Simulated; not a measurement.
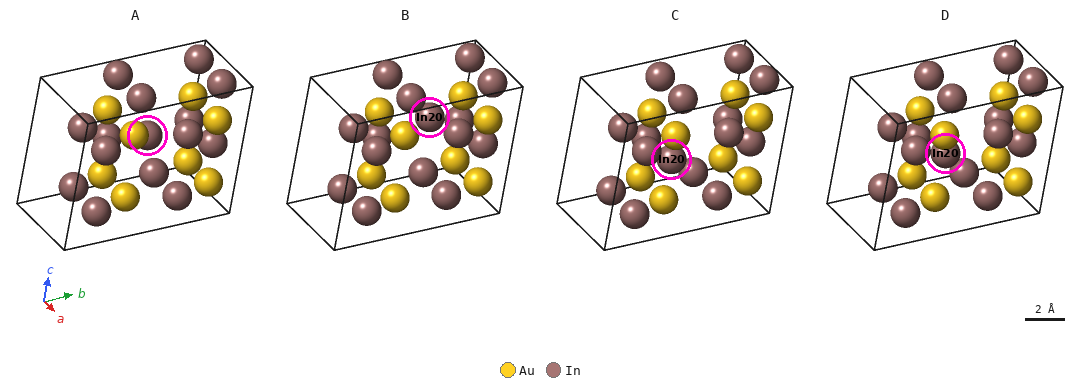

4 geometries from a converged minimum-energy path of a defect cell of composition In15Au8 with an In vacancy (23 atoms in the cell), shuffled. A spheres-only model of the reduced simulation cell (origin moved), seen slightly off an axis. The moving atom is ringed, with any periodic copies. Lengths and directions refer to the drawn axes.

Theory: DFT, PAW plane waves, PBE. Settings: plane-wave cutoff 420 eV; k-point mesh 2 × 2 × 2; Gaussian smearing 0.1 eV; 5 movable images; climbing image; force threshold 0.05 eV/Å; iteration limit 40.

Which of them lies highest in energy?

Answer. A. In order along the path, whose images run from 0 to 6: B (image 1, +0.08 eV), A (image 3, +0.50 eV), D (image 5, +0.08 eV), C (image 6, 0.00 eV). It is a vacancy jump: a nearby atom moves into the empty site and leaves its own site empty. An In atom travels furthest, 3.00 Å from end to end, along [1 −1 −1], on a straight line. At the highest image its nearest neighbour (Au) is 2.65 Å away, against 2.78 Å at the start, and the surrounding atoms stand up to 0.30 Å off the mean of their end positions.

Run time: the run behind this (23 atoms in its input) took 15 min on 4 threads of Arm Neoverse V1, with a peak memory of 5.3 GiB. Launch command: `dft run input.yaml --threads 4 --pin off --max-ram 8192MiB --backend cpu --events-out ev --progress --plain --runs-dir out`. The host was shared with other jobs. The program was a development build.
